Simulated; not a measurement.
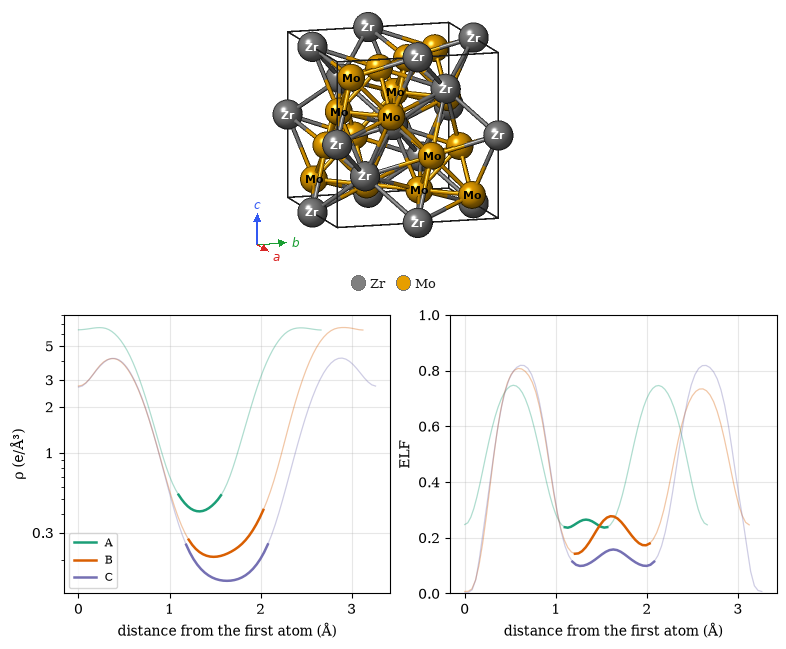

ZrMo$_{2}$. Valence charge density (pseudo) and ELF along straight lines between neighbouring atoms. Thin, pale parts lie inside the atomic spheres. The structure is drawn too.

Space group Fd-3m; computed without spin polarisation.

Theory: DFT PBEsol, scalar-relativistic, plane waves, PAW.

The density is the valence pseudo-density of a PAW calculation; it isn't the true density close to the nuclei.

```
Zr Mo
1.0
     7.53277    0.00000    0.00000
     0.00000    7.53277    0.00000
     0.00000    0.00000    7.53277
Zr Mo
8 16
Direct
  0.50000 0.00000 0.00000
  0.00000 0.50000 0.00000
  0.00000 0.00000 0.50000
  0.50000 0.50000 0.50000
  0.75000 0.25000 0.25000
  0.25000 0.75000 0.25000
  0.25000 0.25000 0.75000
  0.75000 0.75000 0.75000
  0.12500 0.12500 0.12500
  0.62500 0.62500 0.12500
  0.62500 0.12500 0.62500
  0.12500 0.62500 0.62500
  0.12500 0.37500 0.37500
  0.62500 0.87500 0.37500
  0.62500 0.37500 0.87500
  0.12500 0.87500 0.87500
  0.37500 0.37500 0.12500
  0.87500 0.87500 0.12500
  0.87500 0.37500 0.62500
  0.37500 0.87500 0.62500
  0.37500 0.12500 0.37500
  0.87500 0.62500 0.37500
  0.87500 0.12500 0.87500
  0.37500 0.62500 0.87500
```

### Which curve belongs to which contact (Mo–Mo, Zr–Mo and Zr–Zr)? The first atom named is at distance zero.

Curve A: Mo–Mo (2.66 Å): the density is about 0.41 e/Å³ at the midpoint; the ELF is about 0.25 at the midpoint; no localised pair shows between them. Curve B: Zr–Mo (3.12 Å): ρ at the midpoint is about 0.21 e/Å³; the ELF is about 0.25 at the midpoint (no localised pair shows between them). Curve C: Zr–Zr (3.26 Å): ρ is about 0.15 e/Å³ halfway; the ELF is about 0.15 at the midpoint; no shared electron pair shows on this line.

Time and hardware: the PBEsol cell relaxation behind this (6 atoms in its input) took 22 s (wall time) on 2 threads (processor not recorded). Command: `dft run input.yaml --threads 2 --pin off --max-ram 5120MiB --backend cpu --events-out ev --progress --plain --runs-dir out`. The program was a development build.
